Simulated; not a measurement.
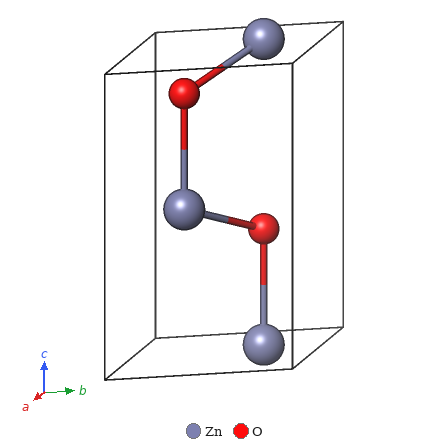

System: ZnO, space group P6_3mc (No. 186). The picture shows the cell.

Structure:
```xyz
4
Lattice="3.2794 0.0000 0.0000 -1.6397 2.8400 0.0000 0.0000 0.0000 5.2932" Properties=species:S:1:pos:R:3 pbc="T T T"
Zn    1.6397    0.9467    2.6498
Zn    0.0000    1.8934    0.0032
O     1.6397    0.9467    4.6565
O     0.0000    1.8934    2.0099
```

Computed with an electronic-structure code: energy, stress and cell of a relaxed crystal along a series of strains, atoms and what the cell freedom names relaxed within the symmetry; stress is positive in compression; plane waves with PAW datasets, Γ-centred k mesh; energies extrapolated to zero smearing. Level: PBE, no spin polarisation.

wave cutoff 420 eV; k mesh 12×12×6; occupations Gaussian; smearing width 0.02 eV; strain kind uniaxial along c; cell freedom lengths a and b free, angles held.

Predict the energy change, stress zz and band gap against strain. The strain takes the values −6, −4, −2, 0, 2, 4, 6 %.

The energy rises on both sides of the starting structure, which is therefore the lowest of these points. The energy change is 17.61 meV/atom at strain −6 % and 21.00 meV/atom at 6 %; the lowest computed point is at strain 0 % (0.00 meV/atom). The stress zz falls from 6.77 GPa at strain −6 % to −9.64 GPa at 6 %, and changes sign near 0 %. The band gap stays open and runs from 0.849 eV at strain −6 % to 0.560 eV at 6 %.

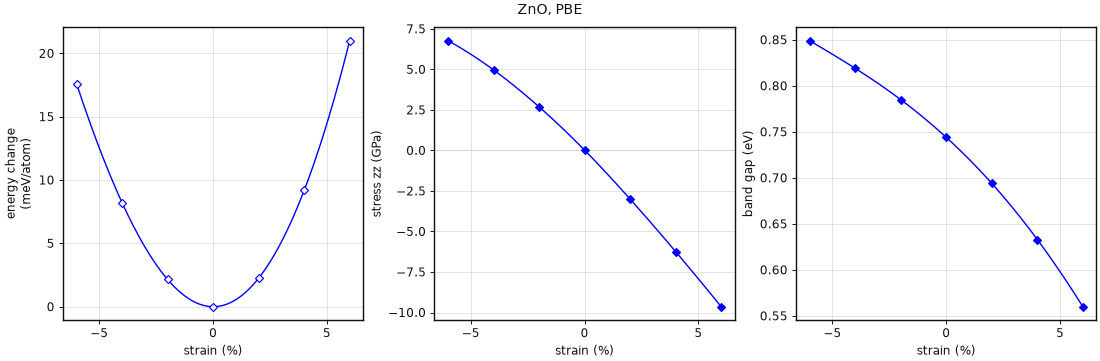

Caveats: a crossing between the sampled k points may be missed.

Wall time of the runs with 4 atoms in the input: PBE single point, 8.1 s; PBE cell relaxation (6 runs), 99 s to 2.7 min each. They ran on one thread of Arm Neoverse V1. Launch command: `dft run input.yaml --threads 1 --pin off --max-ram 2560MiB --backend cpu --events-out ev --progress --plain --runs-dir out`. Each time covers all that its run computed. The hosts were shared, and the program was a development build.
